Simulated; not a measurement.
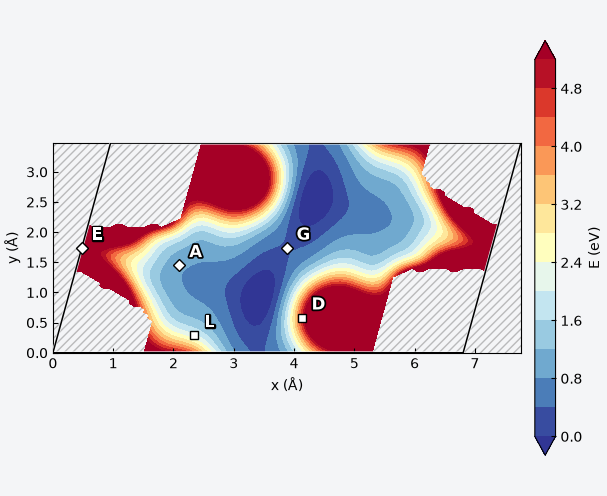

HfS₂ (P-3m1 phase) with one F guest (13 atoms in the cell, cell charge −1). 
- A guest moved over a lattice plane through the rigid host; the plane is (1 0 1) of the conventional cell, through Hf1.
- Places are given modulo a cell vector. The map is drawn in real space over the plane of the scan.
- Nothing is relaxed (host rigid, guest held in the plane).
- Grid: 12 × 12 points; 54 points were computed and 51 follow by symmetry. At 39 points there is no value (left out of the scan, as a rule where atoms come close).
- All energies are given in eV per cell relative to the lowest grid point.
- The lowest point has no gap; 8 points of the grid have one on the k-mesh. The cell is charged on a uniform background, without a charge correction.
- Method: DFT PBE+D3(BJ), scalar-relativistic, plane waves, PAW. Settings: cutoff 420 eV, k-mesh 4×4×4, gaussian smearing 0.05 eV, no spin polarisation.

In the figure: filled contours, the outline of one cell of the plane, one colour for all values above the top of the scale, hatched blanks where no value was computed, lettered points. Between grid points the surface is interpolated.

What kind of point is each of D, E, G, L: minimum, saddle, maximum or slope?

Answer. D: on a slope; E: saddle point; G: saddle point; L: on a slope. (In these two coordinates alone; a stationary point may lie a little off the grid point.)

Rank the lettered points by energy, lowest first.

Answer. G (0.37 eV), A (0.9 eV), L (2.1 eV), D (4.6 eV), E (5.8 eV).

The run behind this (13 atoms in its input) took 11 min of wall time on 4 threads of AMD EPYC 9R45 (Zen 5). Command: `dft run input.yaml --threads 4 --pin off --max-ram 8192MiB --backend cpu --events-out ev --progress --plain --runs-dir out`. The machine was shared with other jobs. The program was a development build.
